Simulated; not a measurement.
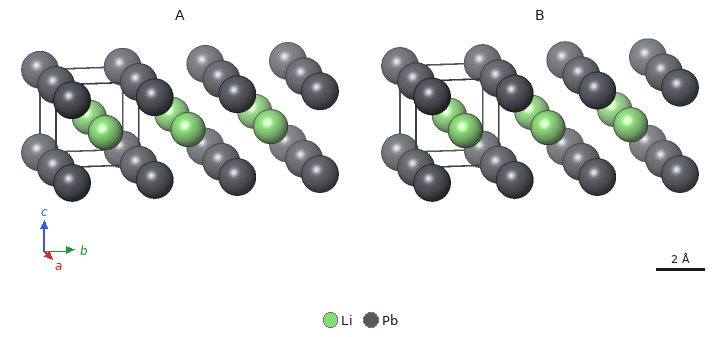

Two geometries of crystalline LiPb (set up in Pm-3m): one is the relaxed structure, the other was perturbed away from it. A spheres-only model of the cell of the calculation, repeated 2 × 3 × 1 with one cell outlined, seen slightly off an axis.

Method: DFT PBEsol, scalar-relativistic, plane waves, PAW. (plane-wave cutoff 420 eV; k-point mesh 14 × 14 × 14; occupations gaussian; smearing width 0.1 eV; no spin polarisation)

### Which is the distorted one, and what does the distortion cost?

Structure B is the perturbed one. Strain along c alone, +4.5 %, is applied. Symmetry leaves the atoms no freedom, so this is a single point. The energy rises by 7.8 meV per atom. The pressure goes from −0.1 to −1.5 GPa. The principal stresses (compression positive) are −2.4 GPa along c and −1.0 GPa across it. All forces vanish by symmetry. It is metallic before and after. Some distances before and after: Pb–Pb 3.515 → 3.515 to 3.673 Å, Li–Pb 3.044 → 3.090 Å. The space group (tolerance 0.01 Å) goes from Pm-3m (No. 221) to P4/mmm (No. 123).

Timing: of two of the runs behind this (PBEsol single point; inputs of 2 atoms), the shorter took 3.9 s of wall time and the longer 8.9 s, on one thread of Arm Neoverse V1. The hosts were shared, and the program was a development build.
